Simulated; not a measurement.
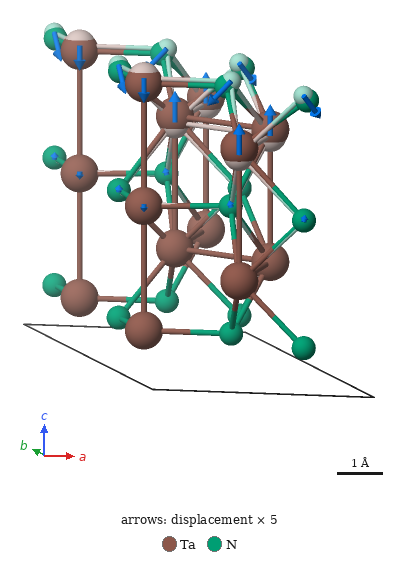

This is a constrained relaxation of a slab of composition Ta$_{7}$N$_{9}$ (cut from the P-62m phase). The starting structure is drawn faded, the final one solid; blue arrows show the displacements, magnified 5 times.

A ball-and-stick model of the 1 × 2 repeat of the cell, outlined in the plane, without the vacuum (origin shifted), seen slightly off an axis.

Case: clean slab, lower half held. The slab is the (0 0 1) face of TaN. 6 atoms are held fixed.

Level of theory: DFT PBEsol, scalar-relativistic, plane waves, PAW. Settings: plane-wave cutoff 420 eV; k-point mesh 6 × 6 × 1; occupations gaussian; smearing width 0.1 eV; no spin polarisation; dipole correction; atoms relaxed in a fixed cell; force threshold 0.03 eV/Å; at most 70 steps.

Question: What did the optimiser do to the structure, and how much energy did it gain?

Answer: The largest moves, 0.16 Å, are those of N atoms. Largest moves by element: N 0.16 Å, Ta 0.15 Å. The cell doesn't change. Among the contacts that change: Ta–Ta 2.896 → 3.042 Å, N–Ta 2.153 → 2.021 Å, N–Ta 2.037 → 1.926 Å, Ta–Ta 3.322 → 3.217 Å. Bond angles that change, for instance: Ta–N–Ta 87.9° → 95.4°, Ta–N–Ta 104.9° → 109.2°, Ta–N–Ta 87.9° → 84.1°. The energy falls by 1.706 eV per cell of the calculation in 4 accepted moves (5 points after the start). Largest force component left free by the constraints: 5.1 eV/Å at the start, 0.023 eV/Å at the end. 1 step only repeated the SCF at the same geometry. The run took 2.8 min on 2 threads of Intel(R) Xeon(R) Processor @ 2.50GHz (Skylake/Cascade Lake), on a shared host, peak memory 0.96 GiB.
